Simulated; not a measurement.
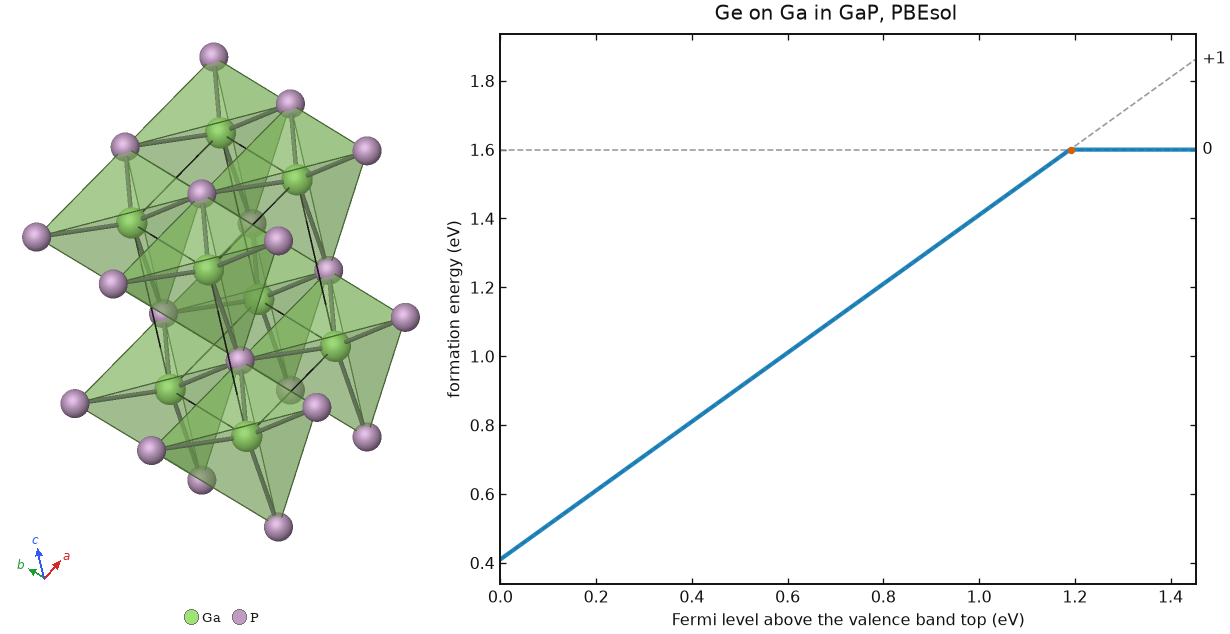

Calculation: plane-wave DFT with PAW datasets, no spin-orbit coupling: charge states of a defect in a supercell, each relaxed, energies with the Fermi level at the host's valence band top, point-charge and alignment terms added, levels over that top; states with a carrier in a band of the host get no energy and no level, and a charge is named only where none of them lies lower; host gap over the whole zone. Level: PBEsol.

- host atoms in supercell: 32
- wave cutoff: 420 eV
- k mesh: 2×2×2
- k shift: (0.5, 0.5, 0.5) (mesh steps)
- xc grid: 2
- gaussian smearing: 0.02 eV
- start displacement: 0 Å
- electrons started on: no chosen atoms
- host gap: 1.453 eV

Cell as given: a = 3.846 Å, b = 3.846 Å, c = 3.846 Å, α = 60.00°, β = 60.00°, γ = 60.00°; 2 atoms.

**Figure.** Formation energy of each charge state against the Fermi level for Ge on Ga in GaP. The thick line follows the lowest charge state; the axis spans the host's computed gap. The cell is drawn beside the plot.

The stable charge changes at 1.19 eV (+1/0) above the valence band top. The lowest state is +1 at the valence band top, +1 at mid-gap and 0 at the conduction band bottom, 1.45 eV higher. With the Fermi level at mid-gap the formation energy is 1.1 eV against the elements' standard states.

Limits of the calculation: no random start, atoms held to the supercell's symmetry; potential alignment in doubt; small supercell.

Wall-clock times with 32 atoms in the input: PBEsol single point, 5.8 s; PBEsol relaxation (2 runs), 19 to 32 s each. They ran on 8 threads of AMD EPYC 7B13 (Zen 3). Launch command: `dft run input.yaml --threads 8 --pin off --max-ram 16384MiB --backend cpu --events-out ev --progress --plain --runs-dir out`. Each time covers all that its run computed. The machines were shared, and the program was a development build.
